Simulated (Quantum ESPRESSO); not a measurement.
# Run report: Bi, relaxation of cell and atoms (part 3 of 4)

Bi (2 atoms in the cell); Kohn-Sham DFT of a periodic cell, PBEsol, PseudoDojo 0.4.1 SR PBEsol standard, no spin polarisation (Quantum ESPRESSO 7.5); cutoff 897.98 eV, 7×7×7 k-mesh, fermi-dirac of 0.05 eV. The structure derives from an entry of the Crystallography Open Database.

Geometry of the input (Å; fractional positions):
```
2.2675  1.3091  3.9380
-2.2675  1.3091  3.9380
0.0000  -2.6183  3.9380
Bi 0.7660  0.7660  0.7660
Bi 0.2340  0.2340  0.2340
```

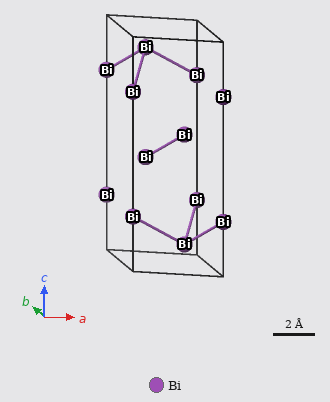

**Figure 1.** The input geometry (ball-and-stick view of the cell 3 times as large as that of the calculation, set on its symmetry axes, seen slightly off an axis).

Output, continued:
```
   -12.8107 -12.7769 -12.6613 -12.6586 -12.6451 -12.5080 -12.4969 -12.4932
   -12.4162 -12.3789  -2.6707   1.6308   7.7831   9.3826   9.6513  10.9572
    11.3880  13.6298  15.1232  16.0674  17.0791  17.8413

          k =-0.0000-0.3439 0.2926 (  4297 PWs)   bands (ev):

   -12.7653 -12.7258 -12.6349 -12.6336 -12.6235 -12.5307 -12.5188 -12.5181
   -12.4672 -12.4282  -2.0104   0.6349   7.2250   9.2906   9.6893  10.4176
    10.9595  13.4731  15.7358  16.9375  18.5076  19.4030

          k = 0.0000 0.6879-0.0585 (  4300 PWs)   bands (ev):

   -12.7195 -12.6945 -12.6368 -12.5989 -12.5905 -12.5695 -12.5495 -12.5208
   -12.4938 -12.4721  -1.1356  -0.4143   7.2947   8.6408   8.8274  11.0504
    11.4664  12.6541  16.8923  17.5715  18.5529  20.5852

          k = 0.0000 0.5159-0.0000 (  4301 PWs)   bands (ev):

   -12.7678 -12.6656 -12.6545 -12.6067 -12.5906 -12.5614 -12.5565 -12.5269
   -12.4950 -12.4206  -1.6623   0.2362   7.9187   8.1943   8.3137  11.7770
    11.9274  12.2763  15.1671  18.6682  19.2921  19.7553

          k =-0.0000 0.3439 0.0585 (  4292 PWs)   bands (ev):

   -12.8152 -12.7351 -12.6747 -12.6309 -12.6215 -12.5348 -12.5191 -12.4845
   -12.4594 -12.3702  -2.4410   1.3729   8.0555   8.1087   9.0556  11.1739
    12.6617  13.1650  14.3966  17.0799  17.6223  18.7012

          k =-0.1489-0.0860 0.2926 (  4270 PWs)   bands (ev):

   -12.8163 -12.7484 -12.6730 -12.6426 -12.6339 -12.5180 -12.5082 -12.4847
   -12.4501 -12.3704  -2.5145   1.4229   7.9144   8.1845   9.4081  11.1353
    12.9256  13.1739  14.5416  17.1918  17.6834  18.4010

          k =-0.1489-0.2579 0.3511 (  4279 PWs)   bands (ev):

   -12.7984 -12.7067 -12.6646 -12.6242 -12.6136 -12.5366 -12.5243 -12.4965
   -12.4904 -12.3895  -2.0125   0.8308   6.9458   7.7723   8.9855  11.6607
    12.7573  14.0000  14.9619  17.9321  18.3819  19.2612

          k =-0.1489 0.7738-0.0000 (  4291 PWs)   bands (ev):

   -12.7590 -12.6986 -12.6367 -12.6288 -12.5852 -12.5607 -12.5262 -12.5166
   -12.5007 -12.4320  -1.2480  -0.0186   6.5616   6.9410   9.5782  10.7390
    13.6781  14.2659  15.5255  17.0626  19.2007  20.1699

          k =-0.1489 0.6019 0.0585 (  4294 PWs)   bands (ev):

   -12.7668 -12.6668 -12.6493 -12.6034 -12.5886 -12.5668 -12.5506 -12.5277
   -12.5002 -12.4242  -1.1322  -0.1360   6.6348   6.8976   9.4455  10.7566
    13.4818  14.2391  15.4429  17.4790  18.9928  20.2158

          k =-0.1489 0.4299 0.1170 (  4294 PWs)   bands (ev):

   -12.8006 -12.6777 -12.6639 -12.6177 -12.5899 -12.5699 -12.5360 -12.5135
   -12.4896 -12.3859  -1.9149   0.7432   6.9956   7.8363   8.6609  11.7372
    12.4645  13.9120  14.8988  17.7623  18.5274  19.7185

          k =-0.2978-0.1720 0.4097 (  4266 PWs)   bands (ev):

   -12.8102 -12.6894 -12.6784 -12.6067 -12.6009 -12.5450 -12.5364 -12.5222
   -12.4812 -12.3731  -1.7214   0.7385   6.2993   7.4946   7.6094  12.9980
    14.0536  14.2445  14.8237  18.9734  19.7253  19.8505

          k =-0.2978 0.8598 0.0585 (  4284 PWs)   bands (ev):

   -12.7953 -12.6953 -12.6694 -12.6096 -12.5791 -12.5600 -12.5369 -12.5181
   -12.4891 -12.3900  -1.2253   0.3174   5.6844   6.5771   8.3277  12.5507
    13.7895  15.4998  15.8657  17.8767  19.6337  20.9578

          k =-0.2978 0.6879 0.1170 (  4287 PWs)   bands (ev):

   -12.7735 -12.6944 -12.6368 -12.6251 -12.5858 -12.5536 -12.5370 -12.5206
   -12.4982 -12.4180  -0.6905  -0.3354   5.7407   6.4019   9.2081  11.2425
    14.7112  15.4165  15.6940  16.5790  19.7852  20.5286

          k =-0.2978 0.5159 0.1756 (  4291 PWs)   bands (ev):

   -12.7703 -12.6602 -12.6305 -12.6125 -12.5963 -12.5743 -12.5393 -12.5315
   -12.5092 -12.4205  -1.1138  -0.1463   6.4435   7.1424   9.2402  10.7973
    13.5496  14.4325  15.5001  17.4459  18.8248  20.0189

          k = 0.5957 0.3439-0.2926 (  4270 PWs)   bands (ev):

   -12.8070 -12.6924 -12.6820 -12.5855 -12.5814 -12.5596 -12.5537 -12.5264
   -12.4794 -12.3743  -1.1528   0.3991   5.2777   7.2030   7.2148  12.8714
    14.5107  14.8283  16.8067  18.9508  19.7398  20.7902

          k = 0.5957 0.1720-0.2341 (  4281 PWs)   bands (ev):

   -12.7964 -12.6812 -12.6688 -12.5927 -12.5845 -12.5614 -12.5530 -12.5280
   -12.4881 -12.3885  -1.1292   0.2190   5.6946   6.5963   8.2391  12.4765
    13.7334  15.5273  15.7532  17.9915  19.7149  20.7341

          k = 0.4468 0.2579-0.1756 (  4288 PWs)   bands (ev):

   -12.8092 -12.6804 -12.6598 -12.6020 -12.5840 -12.5585 -12.5556 -12.5407
   -12.4801 -12.3730  -1.6100   0.6269   6.4110   7.4428   7.4504  12.8818
    13.9781  14.2985  14.3880  19.1396  19.6923  19.8472

          k =-0.0000 0.0000 0.3511 (  4264 PWs)   bands (ev):

   -12.7755 -12.7755 -12.6523 -12.6523 -12.6415 -12.5126 -12.5005 -12.5005
   -12.4179 -12.4179  -2.4845   1.1549   9.0202   9.0875   9.0875  11.3096
    11.5555  11.5555  15.5398  16.9791  16.9791  19.7613

          k =-0.0000-0.1720 0.4097 (  4269 PWs)   bands (ev):

   -12.7757 -12.7279 -12.6444 -12.6413 -12.6260 -12.5258 -12.5108 -12.5068
   -12.4683 -12.4189  -2.1079   0.7018   7.3034   9.4829   9.7372  10.5142
    10.8343  13.6552  15.6915  16.8426  18.7312  19.3519

          k = 0.0000 0.8598 0.0585 (  4287 PWs)   bands (ev):

   -12.7484 -12.7209 -12.6364 -12.6242 -12.6151 -12.5353 -12.5219 -12.5164
   -12.4736 -12.4528  -1.4466   0.1305   6.1871   8.5113   8.6270  11.7023
    11.8875  15.1526  16.4122  16.8133  17.4413  19.2509

          k =-0.0000 0.6879 0.1170 (  4302 PWs)   bands (ev):

   -12.7644 -12.6991 -12.6602 -12.5931 -12.5858 -12.5646 -12.5495 -12.5108
   -12.4929 -12.4234  -1.0021  -0.1559   5.9204   7.7612   7.8305  12.6297
    13.0273  14.8482  15.1711  17.8972  18.8367  20.7873

          k =-0.1489-0.0860 0.4682 (  4259 PWs)   bands (ev):

   -12.7706 -12.7118 -12.6540 -12.6260 -12.6163 -12.5334 -12.5217 -12.5005
   -12.4906 -12.4209  -1.8974   0.4376   7.6699   8.3385   8.8126  11.5663
    12.2825  12.6045  15.3127  18.4145  19.2229  19.6184

          k =-0.1489 0.9458 0.1170 (  4278 PWs)   bands (ev):

   -12.7620 -12.7133 -12.6480 -12.6272 -12.6026 -12.5410 -12.5227 -12.5050
   -12.4913 -12.4317  -1.4322   0.1484   6.4772   7.1336   9.7113  10.7122
    13.7093  14.4481  15.5308  17.1567  19.0966  19.8467

          k =-0.1489 0.7738 0.1756 (  4278 PWs)   bands (ev):

   -12.7659 -12.7164 -12.6507 -12.6243 -12.5794 -12.5596 -12.5275 -12.5065
   -12.4870 -12.4259  -0.9441  -0.0894   5.7274   6.4391   9.3517  11.2272
    14.5412  15.5720  15.7437  16.5861  19.8781  20.4261

          k = 0.7446 0.4299-0.2341 (  4280 PWs)   bands (ev):

   -12.7658 -12.7160 -12.6589 -12.6104 -12.6020 -12.5426 -12.5323 -12.5003
   -12.4921 -12.4235  -1.2362   0.0734   5.8962   7.8111   7.9190  12.7481
    13.0728  14.9148  15.4277  17.8175  18.6478  20.5710

          k =-0.0000 0.0000 0.5267 (  4259 PWs)   bands (ev):

   -12.7269 -12.7269 -12.6337 -12.6337 -12.6194 -12.5337 -12.5156 -12.5156
   -12.4709 -12.4709  -1.8324   0.1133   9.1670   9.4290   9.4290  10.6784
    10.6994  10.6994  16.9456  18.5169  18.5169  19.6719

          k =-0.0000 1.0318 0.1756 (  4266 PWs)   bands (ev):

   -12.7288 -12.7240 -12.6349 -12.6282 -12.6159 -12.5350 -12.5186 -12.5155
   -12.4731 -12.4724  -1.5573  -0.0312   7.3297   8.8334   9.0366  11.1136
    11.4110  13.0537  16.7364  17.6042  18.2861  20.3387

     the Fermi energy is     9.9899 ev

!    total energy              =    -327.71492771 Ry
     estimated scf accuracy    <          2.0E-12 Ry
     smearing contrib. (-TS)   =      -0.00009608 Ry
     internal energy E=F+TS    =    -327.71483163 Ry

     The total energy is F=E-TS. E is the sum of the following terms:
     one-electron contribution =    -103.84170990 Ry
     hartree contribution      =      69.30003381 Ry
     xc contribution           =     -85.87547453 Ry
     ewald contribution        =    -207.29768100 Ry

     convergence has been achieved in   5 iterations

     Forces acting on atoms (cartesian axes, Ry/au):

     atom    1 type  1   force =    -0.00000000    0.00000000    0.00018195
     atom    2 type  1   force =     0.00000000   -0.00000000   -0.00018195

     Total force =     0.000257     Total SCF correction =     0.000006

     Computing stress (Cartesian axis) and pressure

          total   stress  (Ry/bohr**3)                   (kbar)     P=        0.01
   0.00000013  -0.00000000  -0.00000000            0.02       -0.00       -0.00
  -0.00000000   0.00000013   0.00000000           -0.00        0.02        0.00
  -0.00000000  -0.00000000   0.00000001           -0.00       -0.00        0.00

     Energy error            =      7.0E-06 Ry
     Gradient error          =      1.8E-04 Ry/Bohr
     Cell gradient error     =      1.9E-02 kbar

     bfgs converged in  11 scf cycles and  10 bfgs steps
     (criteria: energy <  1.0E-05 Ry, force <  4.0E-04 Ry/Bohr, cell <  3.0E-01 kbar)

     End of BFGS Geometry Optimization

     Final enthalpy           =    -327.7149277127 Ry

     File ./tmp/pwscf.bfgs deleted, as requested
Begin final coordinates
     new unit-cell volume =    462.76556 a.u.^3 (    68.57478 Ang^3 )
     density =     10.12093 g/cm^3

CELL_PARAMETERS (alat=  8.93647714)
   0.479629481   0.276914210   0.813691208
  -0.479629481   0.276914210   0.813691208
  -0.000000000  -0.553828420   0.813691208

ATOMIC_POSITIONS (alat)
Bi               0.0000000000       -0.0000000000        1.8622998828
Bi              -0.0000000000       -0.0000000000        0.5787737402
End final coordinates

     Final scf calculation at the relaxed structure.
     The G-vectors are recalculated for the final unit cell
     Results may differ from those at the preceding step.

     G-vector sticks info
     --------------------
     sticks:   dense  smooth     PW     G-vecs:    dense   smooth      PW
     Sum        1381    1381    413                33559    33559    5421

     Using Slab Decomposition

     bravais-lattice index     =            0
     lattice parameter (alat)  =       8.9365  a.u.
     unit-cell volume          =     462.7656 (a.u.)^3
     number of atoms/cell      =            2
     number of atomic types    =            1
     number of electrons       =        30.00
     number of Kohn-Sham states=           22
     kinetic-energy cutoff     =      66.0000  Ry
     charge density cutoff     =     264.0000  Ry
     scf convergence threshold =      4.9E-12
     mixing beta               =       0.5000
     number of iterations used =            8  plain     mixing
     press convergence thresh. =      3.0E-01
     Exchange-correlation= PBESOL
                           (   1   4  10   8   0   0   0)

     celldm(1)=   8.936477  celldm(2)=   0.000000  celldm(3)=   0.000000
     celldm(4)=   0.000000  celldm(5)=   0.000000  celldm(6)=   0.000000

     crystal axes: (cart. coord. in units of alat)
               a(1) = (   0.479629   0.276914   0.813691 )
               a(2) = (  -0.479629   0.276914   0.813691 )
               a(3) = (  -0.000000  -0.553828   0.813691 )

     reciprocal axes: (cart. coord. in units 2 pi/alat)
               b(1) = (  1.042471  0.601871  0.409656 )
               b(2) = ( -1.042471  0.601871  0.409656 )
               b(3) = ( -0.000000 -1.203742  0.409656 )

     PseudoPot. # 1 for Bi read from file:
     Bi.upf
     Pseudo is Norm-conserving + core correction, Zval = 15.0
     Generated using ONCVPSP code by D. R. Hamann
     Using radial grid of 1472 points,  6 beta functions with:
                l(1) =   0
                l(2) =   0
                l(3) =   1
                l(4) =   1
                l(5) =   2
                l(6) =   2

     atomic species   valence    mass     pseudopotential
     Bi               15.00   208.98040     Bi( 1.00)

     12 Sym. Ops., with inversion, found

   Cartesian axes

     site n.     atom                  positions (alat units)
         1        Bi     tau(   1) = (   0.0000000  -0.0000000   1.8622999  )
         2        Bi     tau(   2) = (  -0.0000000  -0.0000000   0.5787737  )

     number of k points=    44  Fermi-Dirac smearing, width (Ry)=  0.0037
                       cart. coord. in units 2pi/alat
        k(    1) = (   0.0000000   0.0000000   0.0000000), wk =   0.0058309
        k(    2) = (  -0.0000000  -0.1719632   0.0585223), wk =   0.0349854
        k(    3) = (  -0.0000000  -0.3439264   0.1170445), wk =   0.0349854
        k(    4) = (  -0.0000000  -0.5158895   0.1755668), wk =   0.0349854
        k(    5) = (  -0.1489245  -0.0859816   0.1170445), wk =   0.0349854
        k(    6) = (  -0.1489245  -0.2579448   0.1755668), wk =   0.0699708
        k(    7) = (  -0.1489245  -0.4299079   0.2340890), wk =   0.0699708
        k(    8) = (  -0.1489245   0.6018711  -0.1170445), wk =   0.0699708
        k(    9) = (  -0.1489245   0.4299079  -0.0585223), wk =   0.0699708
        k(   10) = (  -0.1489245   0.2579448  -0.0000000), wk =   0.0349854
        k(   11) = (  -0.2978490  -0.1719632   0.2340890), wk =   0.0349854
        k(   12) = (  -0.2978490  -0.3439264   0.2926113), wk =   0.0699708
        k(   13) = (  -0.2978490   0.6878527  -0.0585223), wk =   0.0699708
        k(   14) = (  -0.2978490   0.5158895  -0.0000000), wk =   0.0349854
        k(   15) = (  -0.4467734  -0.2579448   0.3511336), wk =   0.0349854
        k(   16) = (  -0.4467734   0.7738343   0.0000000), wk =   0.0349854
        k(   17) = (  -0.0000000   0.0000000   0.1755668), wk =   0.0116618
        k(   18) = (  -0.0000000  -0.1719632   0.2340890), wk =   0.0349854
        k(   19) = (  -0.0000000  -0.3439264   0.2926113), wk =   0.0349854
        k(   20) = (   0.0000000   0.6878527  -0.0585223), wk =   0.0349854
        k(   21) = (   0.0000000   0.5158895  -0.0000000), wk =   0.0349854
        k(   22) = (  -0.0000000   0.3439264   0.0585223), wk =   0.0349854
        k(   23) = (  -0.1489245  -0.0859816   0.2926113), wk =   0.0349854
        k(   24) = (  -0.1489245  -0.2579448   0.3511336), wk =   0.0699708
        k(   25) = (  -0.1489245   0.7738343  -0.0000000), wk =   0.0699708
        k(   26) = (  -0.1489245   0.6018711   0.0585223), wk =   0.0699708
        k(   27) = (  -0.1489245   0.4299079   0.1170445), wk =   0.0699708
        k(   28) = (  -0.2978490  -0.1719632   0.4096558), wk =   0.0349854
        k(   29) = (  -0.2978490   0.8598159   0.0585223), wk =   0.0699708
        k(   30) = (  -0.2978490   0.6878527   0.1170445), wk =   0.0699708
        k(   31) = (  -0.2978490   0.5158895   0.1755668), wk =   0.0699708
        k(   32) = (   0.5956979   0.3439264  -0.2926113), wk =   0.0349854
        k(   33) = (   0.5956979   0.1719632  -0.2340890), wk =   0.0699708
        k(   34) = (   0.4467734   0.2579448  -0.1755668), wk =   0.0349854
        k(   35) = (  -0.0000000   0.0000000   0.3511336), wk =   0.0116618
        k(   36) = (  -0.0000000  -0.1719632   0.4096558), wk =   0.0349854
        k(   37) = (   0.0000000   0.8598159   0.0585223), wk =   0.0349854
        k(   38) = (  -0.0000000   0.6878527   0.1170445), wk =   0.0349854
        k(   39) = (  -0.1489245  -0.0859816   0.4681781), wk =   0.0349854
        k(   40) = (  -0.1489245   0.9457975   0.1170445), wk =   0.0699708
        k(   41) = (  -0.1489245   0.7738343   0.1755668), wk =   0.0699708
        k(   42) = (   0.7446224   0.4299079  -0.2340890), wk =   0.0349854
        k(   43) = (  -0.0000000   0.0000000   0.5267003), wk =   0.0116618
        k(   44) = (  -0.0000000   1.0317791   0.1755668), wk =   0.0349854

     Dense  grid:    33559 G-vectors     FFT dimensions: (  45,  45,  45)

     Initial potential from superposition of free atoms

     starting charge      29.9985, renormalised to      30.0000
     Starting wfcs are   18 randomized atomic wfcs +    4 random wfcs

     Self-consistent Calculation

     iteration #  1     ecut=    66.00 Ry     beta= 0.50
     Davidson diagonalization with overlap
     c_bands:  1 eigenvalues not converged
     c_bands:  1 eigenvalues not converged
     c_bands:  1 eigenvalues not converged
     c_bands:  1 eigenvalues not converged
     c_bands:  1 eigenvalues not converged
     c_bands:  1 eigenvalues not converged
     c_bands:  1 eigenvalues not converged
     c_bands:  1 eigenvalues not converged
     c_bands:  1 eigenvalues not converged
     c_bands:  1 eigenvalues not converged
     c_bands:  1 eigenvalues not converged
     c_bands:  1 eigenvalues not converged
     c_bands:  1 eigenvalues not converged
     ethr =  1.00E-06,  avg # of iterations = 18.4

     total energy              =    -327.71468752 Ry
     estimated scf accuracy    <       0.00527053 Ry

     iteration #  2     ecut=    66.00 Ry     beta= 0.50
     Davidson diagonalization with overlap
     ethr =  1.76E-05,  avg # of iterations =  1.0

     total energy              =    -327.71485229 Ry
     estimated scf accuracy    <       0.00092349 Ry
```

The PBEsol cell relaxation behind this (2 atoms in its input) needed 11 min of wall time on one thread of Arm Neoverse V1. The command was `OMP_NUM_THREADS=1 pw.x -in pw.in > pw.out`. The host was shared, so the time is rough.
